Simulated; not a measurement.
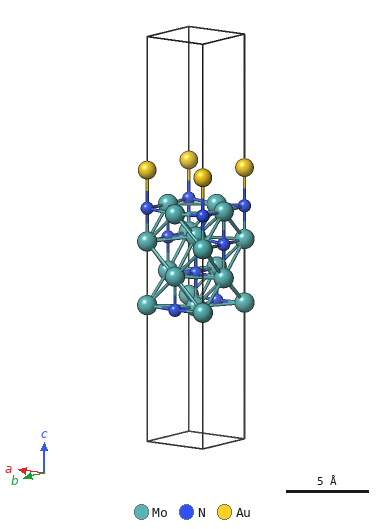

An orthographic ball-and-stick view of the structure, from a general direction. Atoms at the boundary of the simulation cell (the box) are drawn once for each face, edge or corner they touch. Cell: a = 4.253 Å, b = 4.253 Å, c = 25.194 Å, α = 90.00°, β = 90.00°, γ = 90.00°.

Composition: Mo8AuN4. The cell has 13 atoms, namely 8 Mo, 1 Au, 4 N. With all contacts inside bonding distance counted, the coordination numbers are Mo 10 to 15 (mean 12.2), Au 1 and N 5 to 6 (mean 5.8). Some metal-metal contacts may not be counted.

The structure was taken from a structure based on an entry of the Crystallography Open Database, from which, or from its relaxed cell, a slab was cut and an adsorbate added. The atoms were relaxed in a fixed cell with the program, DFT PBE, scalar-relativistic, plane waves, PAW, but for six held in place.

Some atoms or directions were held in place while the rest relaxed, and force components of up to 3.3 eV/Å remain.

The PBE relaxation behind this (13 atoms in its input) took 4.1 min (wall time) on 2 threads of Arm Neoverse V2, with a peak memory of 1 GiB. The host was shared, and the program was a development build.
